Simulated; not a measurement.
**A Fermi-surface study of a Te₂W monolayer (space group of the slab cell P2_1/m)**

The calculation's input:

```yaml
crystal:
  lattice:
    - [6.282, 0.0, 0.0]
    - [0.0, 3.496, 0.0]
    - [0.0, 0.0, 17.152057]
  atoms:
    - { symbol: Te, position: [0.42685, 0.75, 0.4147288] }
    - { symbol: Te, position: [0.07685, 0.75, 0.62111874] }
    - { symbol: Te, position: [0.57315, 0.25, 0.5852712] }
    - { symbol: Te, position: [0.92315, 0.25, 0.37888126] }
    - { symbol: W, position: [0.17955, 0.25, 0.50611131] }
    - { symbol: W, position: [0.82045, 0.75, 0.49388869] }
basis:
  ecutwfc: 420
kpoints:
  mp_grid: { grid: [12, 18, 1] }
hamiltonian:
  xc: pbe
scf:
  occupations: { method: gaussian, width: 0.05 }
output:
  forces: true
  eigenvalues: true
  eigenstates:
    nscf_kmesh: { grid: [24, 40, 1] }
    top_band: c6
    de_dk: true
    localisation: true
checkpoint:
  write: ck
  compress: false
  write_wavefunctions: false
  write_every: 100000
```

Run with:

```sh
dft run input.yaml --threads 2 --pin off --max-ram 5120MiB --backend cpu --events-out ev --progress --plain --runs-dir out
```

Method: DFT PBE, scalar-relativistic, plane waves, PAW; levels and slopes on a dense k mesh at the converged density. No spin polarisation. k mesh for the levels: 24×40×1. The geometry was not relaxed.

### 1. The sheets

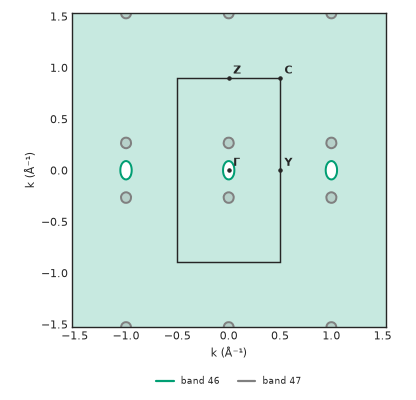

The figure shows the computed Fermi surface of this layer. Contours mark where each band crosses the level; filled states are shaded.

Question: Describe the Fermi surface sheet by sheet.

Answer: Two bands cross the Fermi level; this is a semimetal: only small electron and hole pockets.

Band 46: one hole pocket centred at Γ, no more than about three mesh steps wide (0.88 % of the zone), only 20 meV deep.
Band 47: two electron closed contours on the Γ–Z line, no more than about three mesh steps wide (each 0.45 % of the zone).
The shape of the surface of band 46 changes its kind within 0.04 eV of this level, so small parts may appear, vanish, join or separate.

### 2. Shifting the Fermi level

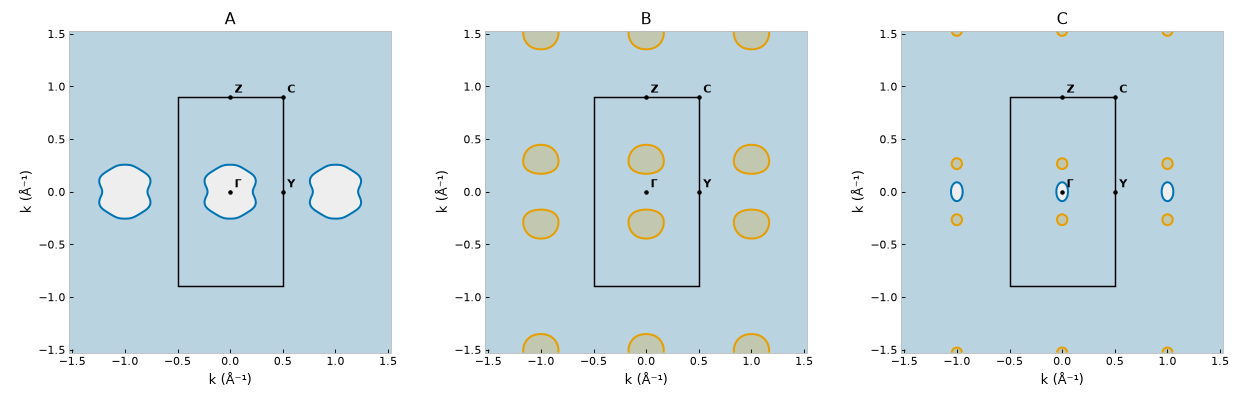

Constant-energy contours of this layer at the Fermi level, 0.25 eV below it and 0.25 eV above it, in shuffled order (rigid bands, one colour a band; states under the level are shaded).

Question: Which panel is which?

Answer: A lies 0.25 eV below, C is the Fermi surface and B lies 0.25 eV above: electron regions grow and hole regions shrink with energy.

### 3. Cuts and bands

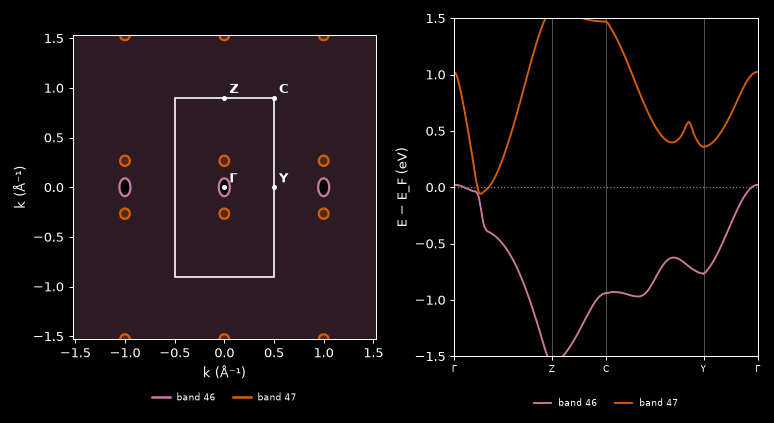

This layer: cut through the Fermi surface in the plane of the sheet, filled states shaded, and the bands that cross the Fermi level.

Question: Give each band's level at the labelled points, in eV from the Fermi level.

Answer:
```tsv
band	Γ	Z	Y	C
band 46	+0.02	below	−0.77	−0.94
band 47	+1.02	above	+0.36	+1.47
```

Negative values are filled states; "above" and "below" lie outside the plotted window.

Semilocal functionals overstate band overlaps, so a small overlap like this can be a small gap in truth. Spin-orbit coupling is left out; with Te and W it can split, shift or remove sheets. Band 46 ends within 0.03 eV of the Fermi level, so pockets and density of states there aren't settled. Necks and pockets thinner than about two mesh steps aren't resolved, so separate pockets may in truth be joined.

Time for the whole run: 3.5 min on 2 threads of Arm Neoverse V1, with other jobs on the host, peak memory 2.4 GiB.
